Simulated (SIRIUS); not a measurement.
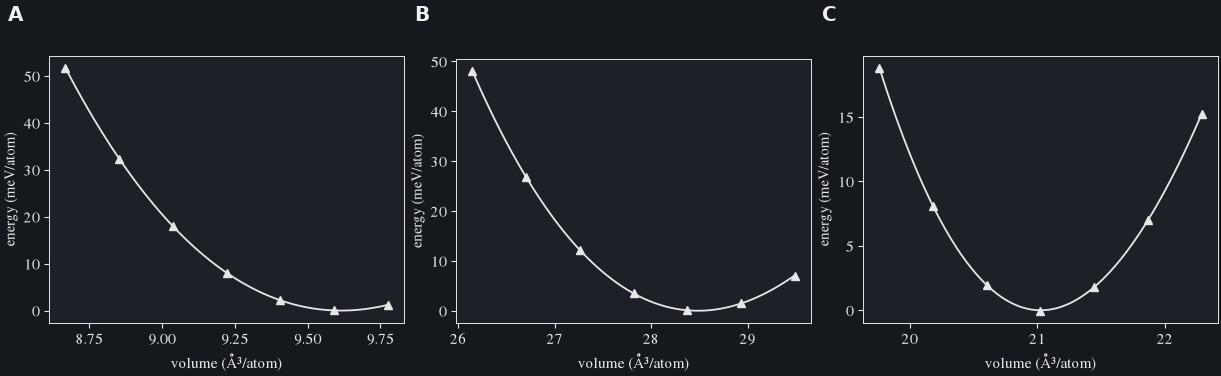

Each panel shows the energy against volume for one of these solids: GaP, R-3m (No. 166); LaSe, Fm-3m (No. 225); MgO, Fm-3m (No. 225).

Calculation (SIRIUS 7.12.0): all-electron LAPW DFT, no spin polarisation; energies at scaled volumes of the given cell, shape and fractions fixed, counted from the fit's minimum, third-order Birch-Murnaghan fit. Level: PBE.

Match the panels to the solids.

A is MgO (energy from 0.02 meV/atom to 51.73 meV/atom, V0 9.615 Å³/atom, B0 150 GPa); B is LaSe (energy from 0.09 meV/atom to 48.05 meV/atom, V0 28.48 Å³/atom, B0 68.5 GPa); C is GaP (energy from −0.03 meV/atom to 18.79 meV/atom, V0 21.03 Å³/atom, B0 71.4 GPa).

For GaP, limits of the calculation: the atomic fractions, and in a volume scan the shape, are frozen while scaling, which makes layered, chain and framework solids too stiff.

Timing: 3 timed runs behind this (PBE equation of state; inputs of 2 to 4 atoms) took 5.4 to 32 min of wall time each, on 1 to 2 threads of Arm Neoverse N1 or Arm Neoverse V2. The hosts were shared, so the times are rough.
